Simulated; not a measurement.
## A point defect in HfSiO4: an electron-density study

Supercell: a = 6.57 Å, b = 6.57 Å, c = 11.93 Å, α = 90.00°, β = 90.00°, γ = 90.00°.

Computed with DFT PBE, scalar-relativistic, plane waves, PAW.

Core electrons are frozen (PAW), so the maps are meaningful between the atoms, not at the nuclei.

### 1. The defect

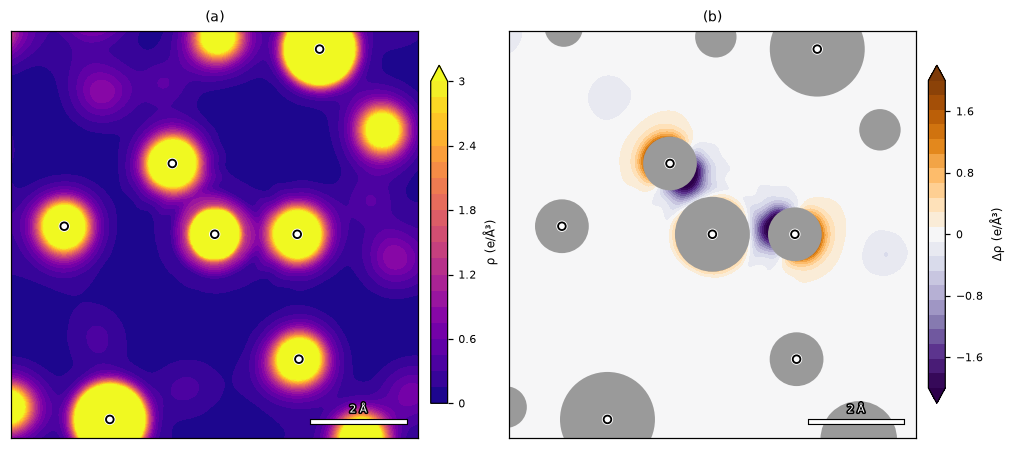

A point defect in HfSiO4, in a 48-site supercell (relaxed): (a) valence pseudo-density and (b) its difference from the perfect crystal, on a plane through the defect site (centre) and two of its neighbours; periodic copies of the defect may show near the edges. Circles mark nuclei; grey discs cover the cores in (b).

Host space group I4_1/amd; k mesh 2×2×1, Gaussian smearing of 0.05 eV; spin-polarised. Periodic copies of the defect are only 6.6 Å apart, so its states may overlap. The defect started at one place with small seeded moments; other sites and spin states weren't tried.

Question: Which defect is it: an oxygen vacancy, a hafnium vacancy or Zn on a silicon site?

Answer: Zn on a silicon site: the site holds an atom whose density differs from that of its host twins. Counted by group (filled d shells left out), the cell holds 2 valence electrons fewer than the perfect one, and no moment.

### 2. States near the Fermi level

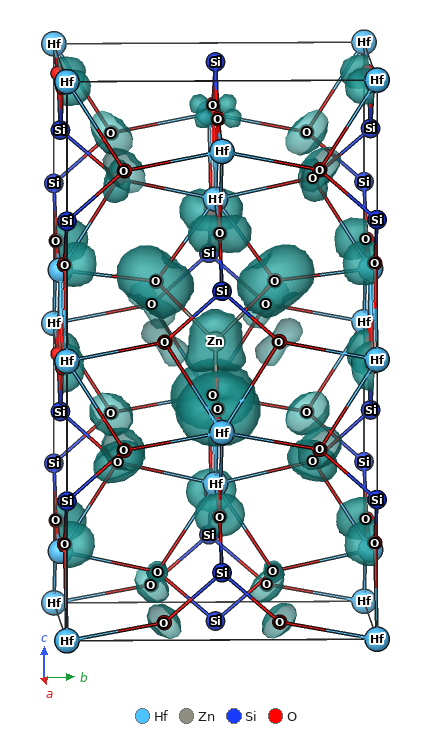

Zn on a silicon site in HfSiO4 (48-site supercell, relaxed). Density of the Kohn–Sham states between −0.25 and +0.25 eV from the Fermi level, scaled to one electron: teal surface at 0.01 1/Å³, in the supercell (defect at the centre) seen at an oblique angle.

Question: Is this a localised defect state, and where does it sit?

Answer: The summed density of these states is partly localised: about 40 % of it stands above the even share that like atoms far from the site hold, and about 45 % lies on the five atoms within 1.9 Å of the site, out of 48. The largest shares are on four O atoms 1.8 Å from the site (40 % together) and the Zn atom at the site (under 10 %).
Shares are sums over atomic cells sized by the Bader volumes.
Semilocal functionals tend to spread such a state over equivalent atoms; it may sit on fewer of them in truth.
Semilocal functionals spread out holes in oxides and halides, where they can trap themselves on one or two anions.
The cell has no gap at its Fermi level, and in so small a cell a shallow state also piles up near the site, so this doesn't show a bound level.
Projected on a minimal set of atomic orbitals, a measure other than the cells, its character is O 2p (95 %).
The window holds 4.0 one-electron states a cell.
The perfect supercell's gap on this k mesh is 5.5 eV (semilocal functionals narrow gaps, and a coarse mesh can miss the band edges).

### 3. Changing the charge

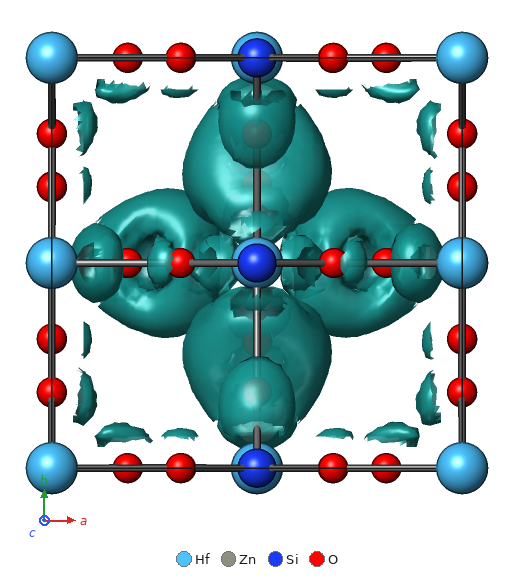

Zn on a silicon site in HfSiO4 (48-site supercell, charge −1 at the neutral defect's positions). Change of density from the neutral defect, for each electron added, positive where density is gained: teal surfaces at +0.006 and pink ones at −0.006 1/Å³, in the supercell (defect at the centre) seen along the c axis (the regions close to the nuclei are left out). Cores are masked to 1.0 Å (Hf), 0.8 Å (Zn), 0.8 Å (Si) and 0.6 Å (O).

Host space group I4_1/amd; k mesh 2×2×1, Gaussian smearing of 0.05 eV; spin-polarised; the charge is compensated by a uniform background, with no correction for the cell's size. Periodic copies of the defect are only 6.6 Å apart, so its states may overlap. The defect started at one place with small seeded moments; other sites and spin states weren't tried.

Question: Where does the charge come from or go?

Answer: The map is the change of the whole density, so it holds the host's screening as well as the carrier: about 35 % of it stands above the even share that like atoms far from the site hold, and about 35 % lies on the five atoms within 1.9 Å of the site, out of 48. The largest shares are on four O atoms 1.8 Å from the site (30 % together) and the Zn atom at the site (under 10 %).
- Shares are sums over atomic cells sized by the Bader volumes.
- The moment goes from 0.0 to 1.0 μB.
- The moment changes by about one μB, so the electron added is of one spin; this alone doesn't say whether it belongs to the defect or to a host band.
- The neutral cell has no gap at its Fermi level: its highest electrons sit in a partly filled band, so moments needn't be whole; PBE's narrow gaps, its spreading of carriers and the small cell can add to this.

Run times: 2.4 min (neutral defect), 7.5 s (perfect supercell), 3.2 min (state densities) and 2.4 min (charged defect), on 4 threads of Arm Neoverse V2 (shared host).
